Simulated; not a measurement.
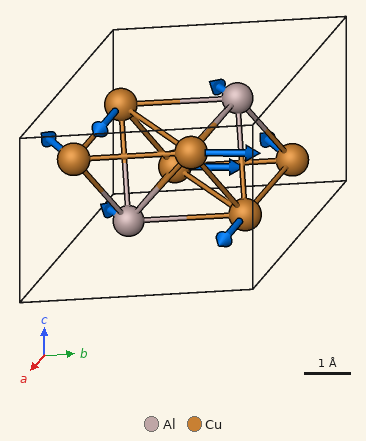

One vibrational mode of a crystal of AlCu$_{3}$ at the zone centre. The blue arrows give the relative displacements of the atoms. A ball-and-stick model of the cell of the calculation, seen from a free direction.

Method: DFT PBEsol, scalar-relativistic, plane waves, PAW.

The input:
```yaml
crystal:
  lattice:
    - [5.1446000649, 0.0, 0.0]
    - [-2.5723000325, 4.4553543485, 0.0]
    - [0.0, 0.0, 4.1761331264]
  atoms:
    - { symbol: Al, position: [0.6666666667, 0.3333333333, 0.25] }
    - { symbol: Al, position: [0.3333333333, 0.6666666667, 0.75] }
    - { symbol: Cu, position: [0.3305652767, 0.1652826384, 0.75] }
    - { symbol: Cu, position: [0.8347173616, 0.1652826384, 0.75] }
    - { symbol: Cu, position: [0.8347173616, 0.6694347233, 0.75] }
    - { symbol: Cu, position: [0.6694347233, 0.8347173616, 0.25] }
    - { symbol: Cu, position: [0.1652826384, 0.8347173616, 0.25] }
    - { symbol: Cu, position: [0.1652826384, 0.3305652767, 0.25] }
basis:
  ecutwfc: 420
kpoints:
  mp_grid: { grid: [12, 12, 8] }
hamiltonian:
  xc: pbesol
scf:
  occupations: { method: fermi_dirac, width: 0.15 }
output:
  eigenvalues: true
phonons:
  method: dfpt
  eigenvectors: true
```

Command:
```bash
dft run input.yaml --threads 2 --pin off --max-ram 7168MiB --backend cpu --events-out ev --progress --plain --runs-dir out
```

The frequencies depend somewhat on the k-mesh and the smearing.

Q: Give the symmetry, activity and frequency of this mode.

A: This is the E₁u mode (doubly degenerate; one member of the set is drawn) at 185 cm⁻¹, optical level 7 of 14, counted from below, infrared-active by symmetry. The kinetic energy is shared as Cu 95 %, Al 5 %. In this calculation the crystal has no gap, so free carriers would screen its infrared response.

A run of the PBEsol phonon calculation behind this took 35 min (wall time) on 2 threads of Arm Neoverse V1, with a peak memory of 5.2 GiB. The host was shared, and the program was a development build.
